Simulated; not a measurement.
MoS₂ (space group P6_3/mmc, No. 194). Coordinates: the end point of a relaxation with DFT PBEsol, scalar-relativistic, plane waves, PAW.

Space group P6_3/mmc (No. 194). a = 3.141 Å, b = 3.141 Å, c = 12.585 Å, α = 90.00°, β = 90.00°, γ = 120.00°
```tsv
atom	site	symmetry	x	y	z
Mo	2d	-6m2	0.6667	0.3333	0.2500
S	4f	3m.	0.6667	0.3333	0.6261
```

Describe how the polyhedra about Mo are linked (bonds: Mo–S below 2.7 Å).

Mo: MoS6 trigonal prism, sharing edges with six neighbours.

They form layers of edge-sharing trigonal prisms parallel to (001).

Centre to centre across a shared edge: 3.14 Å.

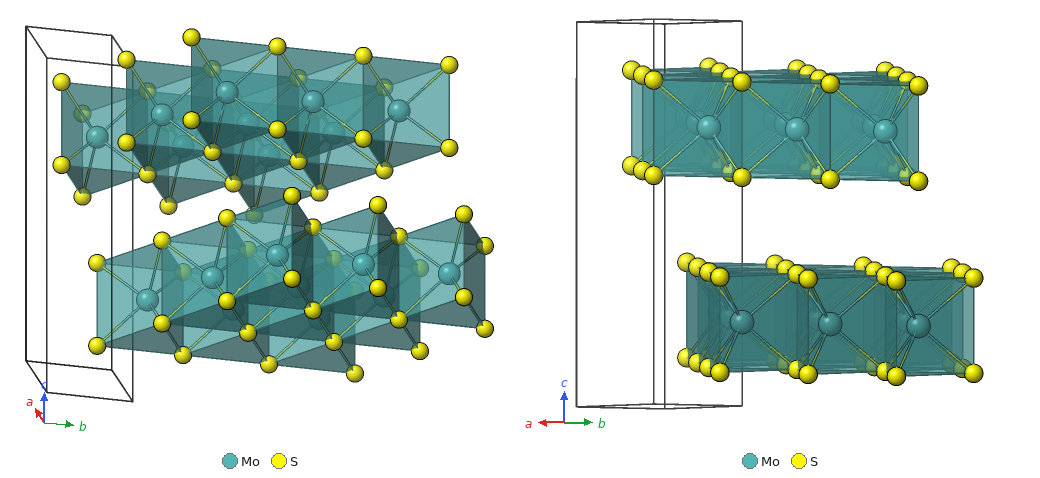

Polyhedra are drawn about Mo (bonds: Mo–S below 2.7 Å); other atoms are plain spheres. Two views of the same piece.

A run of the PBEsol cell relaxation behind this (6 atoms in its input) took 36 s of wall time on one thread of Intel Xeon 6975P-C (Granite Rapids), with a peak memory of 0.47 GiB. The host was shared with other jobs. The program was a development build.
